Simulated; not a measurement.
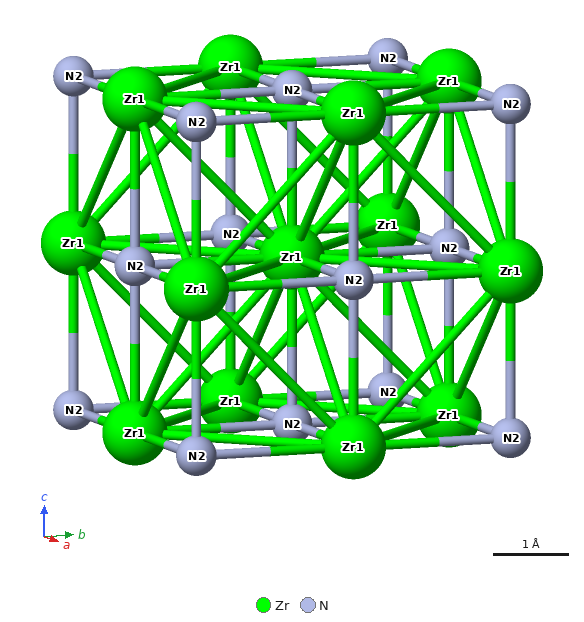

**Figure 1.** The input geometry of run A (ball-and-stick view of the cell 4 times as large as that of the calculation, set on its symmetry axes, seen slightly off an axis; atoms are numbered from 1 in the order of the input). Near neighbours in the crystal (not all of them lie inside the picture): Zr has 6 N at 2.28 Å and 12 Zr at 3.22 Å; N has 6 Zr at 2.28 Å.

**ZrN: a changed input and its effect**

System: ZrN (Fm-3m, 2 atoms in the cell).
Method of run A: DFT, PBEsol, all-electron LAPW, scalar-relativistic; levels and slopes on a fine mesh, independent-particle optical spectra, no spin polarisation.

The structure derives from an entry of the Crystallography Open Database. Text and figures count atoms from 1; the logs count them from 0 in places.

The input, run A:
```yaml
crystal:
  lattice:
    - [0.0, 2.27609245258, 2.27609245258]
    - [2.27609245258, 0.0, 2.27609245258]
    - [2.27609245258, 2.27609245258, 0.0]
  atoms:
    - { symbol: Zr, position: [0.5, 0.5, 0.5] }
    - { symbol: "N", position: [0.0, 0.0, 0.0] }
kpoints:
  mp_grid: { grid: [12, 12, 12] }
scf:
  occupations: { method: fermi_dirac, width: 0.1 }
hamiltonian:
  xc: pbesol
  pseudopotentials: { kind: all_electron, lapw: { basis_error: 0.001 } }
output:
  forces: true
  stress: true
  eigenvalues: true
  eigenstates:
    nscf_kmesh: { grid: [20, 20, 20] }
    de_dk: true
    e_range: [-14, 14]
  optics:
    e_range: [0, 30]
    de: 0.2
    sigma: 0.1
    bands: { spectra_wanted_up_to: 30 }
    nscf_kmesh: { grid: [20, 20, 20] }
    drude_damping: 0.1
checkpoint:
  write: ck
  write_wavefunctions: false
```

Launched with:
```bash
dft run input.yaml --threads 1 --pin off --max-ram 3072MiB --backend cpu --events-out ev --progress --plain --runs-dir out
```

Hardware: 1 thread of Arm Neoverse V2, 24 GiB of memory available, shared host.

Output, shortened to warnings, some set-up lines, iterations and results (run A):
```
Basis set: ecut = 286.3432689544952 eV, 259 PW (Γ), exchange–correlation at level 2
Symmetry: 48 space group operations
k-points: 72 of 1728
Initial density: superposition of atomic densities (chi_scale 0.1, normalization cell, long waves kept (reshape's long-wave potential 0.00 eV rms))
[...]
SCF iter   1: F=—  HF=-99362.302347 eV  |F-HF|=—  |Δ(HF+E_count)|=         —  Δρ=1.15e-1  dr2=4.08e0  ethr=1.10e-2  ⟨swp⟩=2.0  Hψ=11103  notcnv=0
SCF iter   2: F=—  HF=-99360.537213 eV  |F-HF|=—  |Δ(HF+E_count)|=    1.77e0  Δρ=1.85e-2  dr2=6.08e-2  ethr=1.65e-4  ⟨swp⟩=2.0  Hψ=8075  notcnv=0
SCF iter   3: F=—  HF=-99360.474142 eV  |F-HF|=—  |Δ(HF+E_count)|=   6.31e-2  Δρ=3.04e-2  dr2=3.19e-1  ethr=1.64e-4  ⟨swp⟩=3.0  Hψ=5512  notcnv=0
SCF iter   4: F=—  HF=-99360.428696 eV  |F-HF|=—  |Δ(HF+E_count)|=         —  Δρ=6.01e-3  dr2=4.10e-3  ethr=1.64e-4  ⟨swp⟩=2.9  Hψ=5430  notcnv=0
SCF iter   5: F=—  HF=-99360.421873 eV  |F-HF|=—  |Δ(HF+E_count)|=   6.82e-3  Δρ=1.77e-3  dr2=9.50e-4  ethr=1.11e-5  ⟨swp⟩=3.0  Hψ=5216  notcnv=0
SCF iter   6: F=—  HF=-99360.421366 eV  |F-HF|=—  |Δ(HF+E_count)|=   5.08e-4  Δρ=1.20e-3  dr2=5.23e-4  ethr=2.57e-6  ⟨swp⟩=2.0  Hψ=4990  notcnv=0
SCF iter   7: F=—  HF=-99360.421243 eV  |F-HF|=—  |Δ(HF+E_count)|=   1.23e-4  Δρ=2.10e-4  dr2=1.12e-5  ethr=1.41e-6  ⟨swp⟩=2.0  Hψ=4990  notcnv=0
SCF iter   8: F=—  HF=-99360.421240 eV  |F-HF|=—  |Δ(HF+E_count)|=   3.40e-6  Δρ=6.03e-5  dr2=1.13e-6  ethr=3.02e-8  ⟨swp⟩=2.0  Hψ=4990  notcnv=0
SCF iter   9: F=—  HF=-99360.421239 eV  |F-HF|=—  |Δ(HF+E_count)|=   2.91e-7  Δρ=1.94e-5  dr2=1.03e-7  ethr=3.05e-9  ⟨swp⟩=2.1  Hψ=5000  notcnv=0
SCF iter  10: F=—  HF=-99360.421239 eV  |F-HF|=—  |Δ(HF+E_count)|=   3.63e-8  Δρ=3.73e-6  dr2=3.34e-9  ethr=2.78e-10  ⟨swp⟩=2.0  Hψ=4990  notcnv=0
SCF iter  11: F=—  HF=-99360.421239 eV  |F-HF|=—  |Δ(HF+E_count)|=   1.28e-9  Δρ=7.47e-7  dr2=1.34e-10  ethr=9.02e-12  ⟨swp⟩=2.3  Hψ=5014  notcnv=0
SCF iter  12: F=-99360.421239 eV  HF=-99360.421239 eV  |F-HF|=2.91e-11  |Δ(HF+E_count)|=  7.28e-11  Δρ=1.59e-7  dr2=3.53e-12  ethr=5.97e-12 (applied; sched 1.00e-12)  …
SCF 1 converged in 12 iterations: F = -99360.421239 eV  dr2 = 3.53e-12
NSCF: frozen V_eff on 256 k-points
the basis was enlarged: its passes take 6.5 MiB over the memory plan, 1 of 1 planned eigensolver slots
NSCF: frozen V_eff on 256 k-points
SCF converged after 12 iterations
Free energy (F): -99360.421239 eV
Harris-Foulkes:  -99360.421239 eV  (|F-HF|=2.91e-11)
Internal energy: -99360.404385 eV  (E = F + TS)
E sigma→0 (E₀):  -99360.412812 eV
Entropy (-TS):   -0.016854 eV (-8.427 meV/atom)
Fermi energy:    19.711761 eV
--- Per-component energies (eV) ---
  E_band       = -4707.395122
  E_kinetic    = 102567.715891
  E_xc         = -3239.126314
  E_electrostatic = -198688.993962  (all electrons and nuclei)
  E_smearing   = -0.016854  (= −TS)
  E_closure    = 0.000000  (closes the sum)
  E_atoms      = -99340.076241  (free atoms, spherical and without spin; not in F)
  Σ components = -99360.421239   (vs F -99360.421239, Δ=0.00e0)
  Basis errors (estimates in eV, not in F): energy 3.5e-4 per atom: plane waves 3.2e-4 (1.8e-4 summed), levels above the bands 3.0e-18, relativity 6.3e-9, radial functions 3.2e-5, core shells 4.2e-14; eigenvalues (radial functions only) 1.3e-6; not estimated: angular momenta, meshes, grids; target …
--- Forces (eV/Å), atoms counted from 1 ---
  atom   1  Zr    -0.00000000    -0.00000000    -0.00000000
  atom   2  N     -0.00000000     0.00000000     0.00000000
  max |Σ_I F_I| component: 5.26e-31 eV/Å
--- Stress (GPa, compression-positive) ---
        0.038158       0.000000       0.000000
        0.000000       0.038158      -0.000000
        0.000000      -0.000000       0.038158
  P = ⅓ Tr σ = 0.0382 GPa (0.382 kbar)
--- Fermi surface from the table of eigenstates, both spin states counted (twice the sheets' area in a run without spin) ---
  How far the three rows differ hints at the mesh's error and does not bound it.
  reading                E - E_F (eV)   area (Å⁻²)  resistivity times mean free path along x, y, z (Ω·m²), under one mean free path over the surface
  by tetrahedra                0.0277       46.390  6.5901e-16  6.5901e-16  6.5901e-16
  by the states' slopes        0.0057       43.291  7.0619e-16  7.0619e-16  7.0619e-16
  on every second point        0.0543       44.303  6.9006e-16  6.9006e-16  6.9006e-16
```

For run B the input was changed thus:
```diff
-  mp_grid: { grid: [12, 12, 12] }
+  mp_grid: { grid: [12, 12, 12], shift: [0.5, 0.5, 0.5] }
+  algorithm: direct_min
+  dispersion: d4
```

What does this change do to the results?

The total energies belong to different models, so their difference says nothing on which is more stable or more accurate. The pressure goes from 0.04 to −2.55 GPa. The irreducible k-points go from 72 to 182. On the same kind of shared host run B took about 3.4 times as long.

Output, shortened to warnings, some set-up lines, iterations and results (run B):
```
Warning: crystal.symmetry: narrowed to the stabiliser of the k-point mesh — unitary ops 48 → 12; excluded 36 operations that carry a point of the 12×12×12 mesh (shift [0.5, 0.5, 0.5]) off the mesh (the run samples exactly the mesh kpoints.mp_grid names, as under crystal.symmetry.detect: false, and its converged state has the mesh's symmetry, not the crystal's; ε∞, the Born charges and the force …
Basis set: ecut = 286.3432689544952 eV, 259 PW (Γ), exchange–correlation at level 2
Symmetry: 12 space group operations
k-points: 182 of 1728
Initial density: superposition of atomic densities (chi_scale 0.1, normalization cell, long waves kept (reshape's long-wave potential 0.00 eV rms))
[...]
SCF iter   1: F=—  HF=-99362.633052 eV  |F-HF|=—  |Δ(HF+E_count)|=         —  Δρ=1.15e-1  dr2=4.08e0  ethr=1.10e-2  ⟨swp⟩=2.0  Hψ=28050  notcnv=0
SCF iter   2: F=—  HF=-99360.915504 eV  |F-HF|=—  |Δ(HF+E_count)|=    1.72e0  Δρ=2.42e-2  dr2=1.52e-1  ethr=4.10e-4  ⟨swp⟩=2.0  Hψ=21615  notcnv=0
SCF iter   3: F=—  HF=-99360.750350 eV  |F-HF|=—  |Δ(HF+E_count)|=         —  Δρ=1.55e-3  dr2=7.06e-4  ethr=4.10e-4  ⟨swp⟩=2.1  Hψ=13353  notcnv=0
SCF iter   4: F=—  HF=-99360.749348 eV  |F-HF|=—  |Δ(HF+E_count)|=   1.00e-3  Δρ=2.54e-5  dr2=1.56e-7  ethr=1.91e-6  ⟨swp⟩=2.0  Hψ=12657  notcnv=0
SCF iter   5: F=—  HF=-99360.749340 eV  |F-HF|=—  |Δ(HF+E_count)|=   7.74e-6  Δρ=5.64e-6  dr2=9.36e-9  ethr=4.22e-10  ⟨swp⟩=3.0  Hψ=15376  notcnv=0
SCF iter   6: F=—  HF=-99360.749340 eV  |F-HF|=—  |Δ(HF+E_count)|=   2.36e-7  Δρ=6.80e-7  dr2=1.06e-10  ethr=2.53e-11  ⟨swp⟩=3.7  Hψ=15273  notcnv=0
SCF iter   7: F=—  HF=-99360.749340 eV  |F-HF|=—  |Δ(HF+E_count)|=   2.44e-9  Δρ=1.25e-7  dr2=3.42e-12  ethr=6.06e-12 (applied; sched 1.00e-12)  ⟨swp⟩=2.0  Hψ=12656  notcnv=0
SCF iter   8: F=-99360.749340 eV  HF=-99360.749340 eV  |F-HF|=1.46e-11  |Δ(HF+E_count)|=  3.20e-10  Δρ=2.38e-8  dr2=1.52e-13  ethr=6.06e-12 (applied; sched 1.00e-12)  …
SCF 1 converged in 8 iterations: F = -99360.749340 eV  dr2 = 1.52e-13
NSCF: frozen V_eff on 781 k-points
the basis was enlarged: its passes take 17.7 MiB over the memory plan, 1 of 1 planned eigensolver slots
NSCF: frozen V_eff on 781 k-points
SCF converged after 8 iterations
Stability not checked: this state was not tested for a lower state beside it, because a direct minimisation reached the state, and no test of it is asked (direct_minimisation; see scf.lower_state_search)
Free energy (F): -99360.749340 eV
Harris-Foulkes:  -99360.749340 eV  (|F-HF|=1.46e-11)
Internal energy: -99360.726695 eV  (E = F + TS)
E sigma→0 (E₀):  -99360.738017 eV
Entropy (-TS):   -0.022646 eV (-11.323 meV/atom)
Fermi energy:    19.715299 eV
--- Per-component energies (eV) ---
  E_band       = -4707.342521
  E_kinetic    = 102567.743714
  E_xc         = -3239.130628
  E_electrostatic = -198689.006566  (all electrons and nuclei)
  E_disp       = -0.333215  (pairwise vdW)
  E_smearing   = -0.022646  (= −TS)
  E_closure    = 0.000000  (closes the sum)
  E_atoms      = -99340.076241  (free atoms, spherical and without spin; not in F)
  Σ components = -99360.749340   (vs F -99360.749340, Δ=0.00e0)
  Basis errors (estimates in eV, not in F): energy 3.8e-4 per atom: plane waves 3.2e-4 (1.8e-4 summed), levels above the bands 2.1e-18, relativity 6.4e-9, radial functions 6.0e-5, core shells 1.1e-13; eigenvalues (radial functions only) 1.3e-6; not estimated: angular momenta, meshes, grids; target …
--- Forces (eV/Å), atoms counted from 1 ---
  atom   1  Zr    -0.00000000     0.00000000     0.00000000
  atom   2  N      0.00000000     0.00000000    -0.00000000
  max |Σ_I F_I| component: 9.20e-31 eV/Å
--- Stress (GPa, compression-positive) ---
       -2.550978      -0.138707      -0.138707
       -0.138707      -2.550978      -0.138707
       -0.138707      -0.138707      -2.550978
  P = ⅓ Tr σ = -2.5510 GPa (-25.510 kbar)
--- Fermi surface from the table of eigenstates, both spin states counted (twice the sheets' area in a run without spin) ---
  How far the three rows differ hints at the mesh's error and does not bound it.
  reading                E - E_F (eV)   area (Å⁻²)  resistivity times mean free path along x, y, z (Ω·m²), under one mean free path over the surface
  by tetrahedra                0.0246       46.389  6.5902e-16  6.5902e-16  6.5902e-16
  by the states' slopes        0.0025       43.234  7.0712e-16  7.0712e-16  7.0712e-16
  on every second point        0.0512       44.302  6.9006e-16  6.9006e-16  6.9006e-16
```

The two runs side by side:

```csv
quantity,run A,run B
outcome,converged,converged
free energy per atom (eV),−49680.2106,−49680.3747
"energy per atom, smearing taken to zero (eV)",−49680.2064,−49680.3690
pressure (GPa),0.04,−2.55
largest force (eV/Å),0.000,0.000
irreducible k-points,72,182
plane waves at Γ,259,259
wall time (shared host),2 min,6.8 min
```

For both runs: The cell holds an odd number of electrons but the run has no spin polarisation. For run A: Warnings: the optical spectrum is taken on partly filled bands. For run B: Warnings: the optical spectrum is taken on partly filled bands; the k-point mesh lowers the symmetry that the run can use.
